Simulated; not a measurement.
**What a change does: geometry relaxation on ZnIn$_{2}$O$_{4}$**

System: ZnIn$_{2}$O$_{4}$ (Fd-3m, 14 atoms in the cell).
Method of the first run: DFT, r2SCAN, plane waves, PAW, no spin polarisation.

The structure derives from a Materials Project entry. The geometry comes from this level: PBE. Text and figures count atoms from 1; the logs count them from 0 in places.

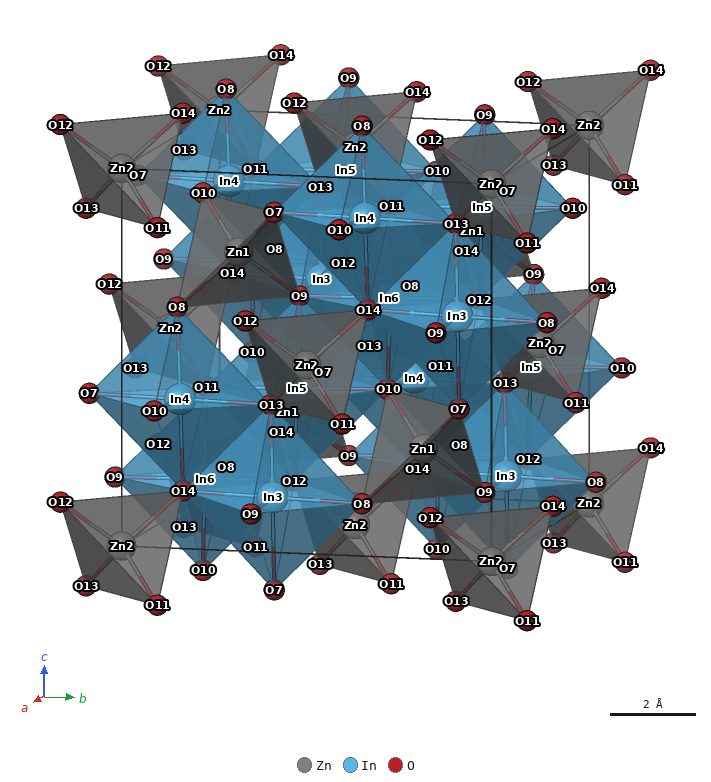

The starting structure (polyhedral view of the cell 4 times as large as that of the calculation, set on its symmetry axes, seen slightly off an axis; polyhedra are completed across the faces of the cell; atoms are numbered from 1 in the order of the input). An atom can appear more than once, as a periodic image.

The input, the first run:
```yaml
crystal:
  lattice:
    - [0.0, 4.5221715773, 4.5221715773]
    - [4.5221715773, 0.0, 4.5221715773]
    - [4.5221715773, 4.5221715773, 0.0]
  atoms:
    - { symbol: Zn, position: [0.25, 0.25, 0.25] }
    - { symbol: Zn, position: [0.0, 0.0, 0.0] }
    - { symbol: In, position: [0.625, 0.625, 0.125] }
    - { symbol: In, position: [0.625, 0.125, 0.625] }
    - { symbol: In, position: [0.125, 0.625, 0.625] }
    - { symbol: In, position: [0.625, 0.625, 0.625] }
    - { symbol: O, position: [0.3811213922, 0.3811213922, 0.3811213922] }
    - { symbol: O, position: [0.8566358235, 0.3811213922, 0.3811213922] }
    - { symbol: O, position: [0.3811213922, 0.8566358235, 0.3811213922] }
    - { symbol: O, position: [0.3811213922, 0.3811213922, 0.8566358235] }
    - { symbol: O, position: [0.8688786078, 0.8688786078, 0.3933641765] }
    - { symbol: O, position: [0.8688786078, 0.3933641765, 0.8688786078] }
    - { symbol: O, position: [0.8688786078, 0.8688786078, 0.8688786078] }
    - { symbol: O, position: [0.3933641765, 0.8688786078, 0.8688786078] }
kpoints:
  mp_grid: { grid: [4, 4, 4] }
hamiltonian:
  xc: r2scan
scf:
  occupations: { method: fermi_dirac, width: 0.02 }
relax:
  f_tol: 0.005
  cell: {}
output:
  write_density: true
  write_potential: true
  elf: true
  volumetric_format: npy
```

Hardware: 1 × NVIDIA H100 80GB HBM3, 2 threads of AMD EPYC (Zen 3), 1656 GiB of memory available, shared host.

Output, shortened to warnings, some set-up lines, iterations and results (the first run):
```
Basis set: ecut = 500 eV, 4645 PW (Γ), exchange–correlation on 192×192×192 points (64 copies of the dense FFT grid, shifted against one another)
Symmetry: 48 space group operations
k-points: 8 of 64
Initial density: superposition of atomic densities (neutral atoms: chi_scale 0, normalization atom), corrected by the library's trained network
[...]
SCF iter   1: F=—  HF=-33650.772084 eV  |F-HF|=—  |Δ(HF+E_count)|=         —  Δρ=1.40e-2  dr2=2.14e-1  dr2_τ=3.79e-1  ethr=1.77e-3  ⟨swp⟩=6.0  Hψ=2406  notcnv=0  defer=3
SCF iter   2: F=—  HF=-33650.935000 eV  |F-HF|=—  |Δ(HF+E_count)|=   1.63e-1  Δρ=5.86e-3  dr2=4.13e-2  dr2_τ=2.50e-3  ethr=1.73e-4  ⟨swp⟩=2.6  Hψ=1108  notcnv=0  defer=55
SCF iter   3: F=—  HF=-33650.930955 eV  |F-HF|=—  |Δ(HF+E_count)|=   4.04e-3  Δρ=3.59e-3  dr2=1.18e-2  dr2_τ=7.14e-4  ethr=3.33e-5  ⟨swp⟩=2.0  Hψ=881  notcnv=0  defer=55
SCF iter   4: F=—  HF=-33650.928770 eV  |F-HF|=—  |Δ(HF+E_count)|=   2.18e-3  Δρ=5.75e-4  dr2=4.27e-4  dr2_τ=8.39e-5  ethr=9.51e-6  ⟨swp⟩=2.0  Hψ=877  notcnv=0  defer=55
SCF iter   5: F=—  HF=-33650.928577 eV  |F-HF|=—  |Δ(HF+E_count)|=   1.93e-4  Δρ=2.00e-4  dr2=4.38e-5  dr2_τ=6.13e-6  ethr=3.44e-7  ⟨swp⟩=2.6  Hψ=1148  notcnv=0  defer=55
[... 32 lines ...]
SCF iter   4: F=—  HF=-33651.068789 eV  |F-HF|=—  |Δ(HF+E_count)|=   9.69e-8  Δρ=1.90e-6  dr2=5.27e-9  dr2_τ=7.53e-10  ethr=6.44e-11  ⟨swp⟩=2.1  Hψ=1098  notcnv=0
SCF iter   5: F=—  HF=-33651.068789 eV  |F-HF|=—  |Δ(HF+E_count)|=   2.23e-9  Δρ=1.02e-6  dr2=7.39e-10  dr2_τ=2.36e-10  ethr=4.25e-12  ⟨swp⟩=2.0  Hψ=1010  notcnv=0
SCF iter   6: F=-33651.068789 eV  HF=-33651.068789 eV  |F-HF|=1.24e-10  |Δ(HF+E_count)|=   1.30e-9  Δρ=5.09e-7  dr2=1.05e-10  dr2_τ=3.41e-11  ethr=1.00e-12  ⟨swp⟩=6.6  …
SCF 5 converged in 6 iterations: F = -33651.068789 eV  dr2 = 1.05e-10
relax step   5: F+E_penalty+E_count = -33651.06878862 eV  Δ(F+E_penalty+E_count) = +3.839e-3 eV  max|allowed force component| = 2.885e-4 eV/Å  Δτ_max = 0.0000 Å  P = +0.017 …
basis re-selected at this cell: Δ(F+E_penalty+E_count) = +3.839e-3 eV, ΔP = +0.008 GPa vs the last step (what re-selecting the basis moved, of the pressure what is left beyond the Pulay correction that the steps carried, after the strain that the cell walked since its last selection, with what the …
SCF converged after 6 iterations
Free energy (F): -33651.068789 eV
Harris-Foulkes:  -33651.068789 eV  (|F-HF|=1.24e-10)
Internal energy: -33651.068789 eV  (E = F + TS)
E sigma→0 (E₀):  -33651.068789 eV
Fermi energy:    8.648957 eV
--- Per-component energies (eV) ---
  E_band       = -14.505189
  E_kinetic    = 2652.265606
  E_local      = -10158.620749  (includes V_loc(G=0)·N_el)
  E_nonlocal   = 3118.866237
  E_hartree    = 4038.818000
  E_xc         = -1629.505974
  E_vxc        = -1365.398263  (∫ρ·V_xc dr)
  E_paw        = -21756.157793  (= ΣΔE_a)
  E_vpaw       = -2426.732622  (= ΣTr[D̂ρ^β])
  E_aug_tail   = 0.008212  (compensation charges beyond the density's cutoff)
  E_vtau       = 87.470563  (kinetic-family band-sum trace: ∫τ·v_τ [+ j·A + Jᵃ·Aᵃ] dr)
  E_ewald      = -9919.983746
  E_core_change = 3.241419  (= ΣΔE_core)
  E_smearing   = -0.000000  (= −TS)
  E_closure    = -0.000000  (closes the sum)
  Σ components = -33651.068789   (vs F -33651.068789, Δ=0.00e0)
--- Forces (eV/Å), atoms counted from 1 ---
  atom   1  Zn    -0.00000000    -0.00000000    -0.00000000
  atom   2  Zn     0.00000000     0.00000000     0.00000000
  atom   3  In     0.00000000    -0.00000000    -0.00000000
  atom   4  In     0.00000000    -0.00000000     0.00000000
  atom   5  In     0.00000000     0.00000000     0.00000000
  atom   6  In     0.00000000    -0.00000000    -0.00000000
  atom   7  O      0.00028853     0.00028853     0.00028853
  atom   8  O      0.00028853    -0.00028853    -0.00028853
  atom   9  O     -0.00028853     0.00028853    -0.00028853
  atom  10  O     -0.00028853    -0.00028853     0.00028853
  atom  11  O      0.00028853     0.00028853    -0.00028853
  atom  12  O      0.00028853    -0.00028853     0.00028853
  atom  13  O     -0.00028853    -0.00028853    -0.00028853
  atom  14  O     -0.00028853     0.00028853     0.00028853
  max |Σ_I F_I| component: 4.54e-17 eV/Å
--- Stress (GPa, compression-positive) ---
        0.016944      -0.000000      -0.000000
       -0.000000       0.016944      -0.000000
[...]
```

The input of the second run differs as follows (lines with − go, lines with + come):
```diff
-  xc: r2scan
+  xc: pbesol
-output:
-  write_density: true
-  write_potential: true
-  elf: true
-  volumetric_format: npy
```

What does this change do to the results?

The total energies belong to different methods, so their difference says nothing on which is more stable or more accurate. The gap on the mesh goes from 1.92 to 1.27 eV. The functional changes from r2SCAN to PBEsol. The SCF takes 42 iterations over all geometry steps against 32. The default cutoff goes from 500 to 420 eV with the change. On the same kind of shared host the second run took about 0.48 times as long.

Output, shortened to warnings, some set-up lines, iterations and results (the second run):
```
Basis set: ecut = 420 eV, 3695 PW (Γ), exchange–correlation on 90×90×90 points (8 copies of the dense FFT grid, shifted against one another)
Symmetry: 48 space group operations
k-points: 8 of 64
Initial density: superposition of atomic densities (neutral atoms: chi_scale 0, normalization atom), corrected by the library's trained network
[...]
SCF iter   1: F=—  HF=-33151.610482 eV  |F-HF|=—  |Δ(HF+E_count)|=         —  Δρ=1.68e-2  dr2=4.29e-1  ethr=1.77e-3  ⟨swp⟩=6.0  Hψ=2528  notcnv=0  defer=2
SCF iter   2: F=—  HF=-33151.496347 eV  |F-HF|=—  |Δ(HF+E_count)|=   1.14e-1  Δρ=2.88e-3  dr2=7.35e-3  ethr=3.46e-4  ⟨swp⟩=2.2  Hψ=991  notcnv=0  defer=53
SCF iter   3: F=—  HF=-33151.495196 eV  |F-HF|=—  |Δ(HF+E_count)|=   1.15e-3  Δρ=1.18e-3  dr2=1.90e-3  ethr=5.92e-6  ⟨swp⟩=2.0  Hψ=1044  notcnv=0  defer=53
SCF iter   4: F=—  HF=-33151.495328 eV  |F-HF|=—  |Δ(HF+E_count)|=   1.32e-4  Δρ=3.43e-4  dr2=2.15e-4  ethr=1.54e-6  ⟨swp⟩=2.4  Hψ=922  notcnv=0  defer=53
SCF iter   5: F=—  HF=-33151.495036 eV  |F-HF|=—  |Δ(HF+E_count)|=   2.92e-4  Δρ=1.47e-4  dr2=3.37e-5  ethr=1.74e-7  ⟨swp⟩=2.2  Hψ=915  notcnv=0  defer=53
[... 46 lines ...]
SCF iter   4: F=—  HF=-33151.631973 eV  |F-HF|=—  |Δ(HF+E_count)|=   9.24e-9  Δρ=2.12e-6  dr2=3.74e-9  ethr=8.12e-12  ⟨swp⟩=2.0  Hψ=867  notcnv=0
SCF iter   5: F=—  HF=-33151.631973 eV  |F-HF|=—  |Δ(HF+E_count)|=   1.48e-9  Δρ=4.49e-7  dr2=5.04e-10  ethr=3.01e-12  ⟨swp⟩=2.0  Hψ=859  notcnv=0
SCF iter   6: F=-33151.631973 eV  HF=-33151.631973 eV  |F-HF|=1.46e-11  |Δ(HF+E_count)|=  4.29e-10  Δρ=7.96e-8  dr2=1.14e-11  ethr=1.00e-12  ⟨swp⟩=4.0  Hψ=1901  notcnv=0
SCF 7 converged in 6 iterations: F = -33151.631973 eV  dr2 = 1.14e-11
relax step   7: F+E_penalty+E_count = -33151.63197339 eV  Δ(F+E_penalty+E_count) = +1.045e-3 eV  max|allowed force component| = 3.498e-4 eV/Å  Δτ_max = 0.0000 Å  P = +0.007 …
basis re-selected at this cell: Δ(F+E_penalty+E_count) = +1.045e-3 eV, ΔP = -0.006 GPa vs the last step (what re-selecting the basis moved, of the pressure what is left beyond the Pulay correction that the steps carried, after the strain that the cell walked since its last selection, with what the …
SCF converged after 6 iterations
Free energy (F): -33151.631973 eV
Harris-Foulkes:  -33151.631973 eV  (|F-HF|=1.46e-11)
Internal energy: -33151.631973 eV  (E = F + TS)
E sigma→0 (E₀):  -33151.631973 eV
Fermi energy:    8.589916 eV
--- Per-component energies (eV) ---
  E_band       = 49.477610
  E_kinetic    = 2639.690438
  E_local      = -10106.974841  (includes V_loc(G=0)·N_el)
  E_nonlocal   = 3119.582192
  E_hartree    = 3989.984731
  E_xc         = -1699.256610
  E_vxc        = -1242.734865  (∫ρ·V_xc dr)
  E_paw        = -21169.470409  (= ΣΔE_a)
  E_vpaw       = -2340.073234  (= ΣTr[D̂ρ^β])
  E_aug_tail   = 0.018601  (compensation charges beyond the density's cutoff)
  E_ewald      = -9928.026699
  E_core_change = 2.820623  (= ΣΔE_core)
  E_smearing   = -0.000000  (= −TS)
  E_closure    = -0.000000  (closes the sum)
  Σ components = -33151.631973   (vs F -33151.631973, Δ=0.00e0)
--- Forces (eV/Å), atoms counted from 1 ---
  atom   1  Zn     0.00000000    -0.00000000    -0.00000000
  atom   2  Zn    -0.00000000     0.00000000     0.00000000
  atom   3  In     0.00000000    -0.00000000    -0.00000000
  atom   4  In     0.00000000    -0.00000000    -0.00000000
  atom   5  In     0.00000000    -0.00000000     0.00000000
  atom   6  In     0.00000000    -0.00000000     0.00000000
  atom   7  O     -0.00034982    -0.00034982    -0.00034982
  atom   8  O     -0.00034982     0.00034982     0.00034982
  atom   9  O      0.00034982    -0.00034982     0.00034982
  atom  10  O      0.00034982     0.00034982    -0.00034982
  atom  11  O     -0.00034982    -0.00034982     0.00034982
  atom  12  O     -0.00034982     0.00034982    -0.00034982
  atom  13  O      0.00034982     0.00034982     0.00034982
  atom  14  O      0.00034982    -0.00034982    -0.00034982
  max |Σ_I F_I| component: 1.70e-17 eV/Å
--- Stress (GPa, compression-positive) ---
        0.007037      -0.000000      -0.000000
       -0.000000       0.007037      -0.000000
       -0.000000      -0.000000       0.007037
  P = ⅓ Tr σ = 0.0070 GPa (0.070 kbar)
[...]
```

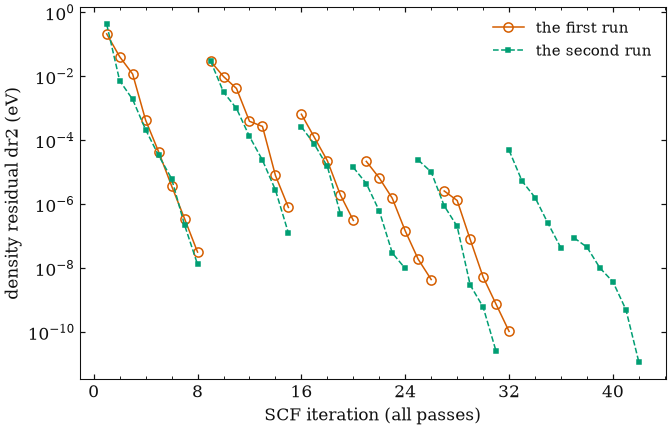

Convergence of the two runs: density residual dr2 against the SCF iteration. A break in a curve parts two SCF passes. The first run takes 32 iterations in all, and the second run takes 42.

The two runs side by side:

```tsv
quantity	the first run	the second run
outcome	converged	converged
free energy per atom (eV)	−2403.6478	−2367.9737
gap on the mesh (eV)	1.92	1.27
pressure (GPa)	0.02	0.01
volume per atom (Å³)	12.70	12.68
largest force (eV/Å)	0.000	0.001
SCF iterations	32	42
irreducible k-points	8	8
wall time (shared host)	17 s	8 s
```
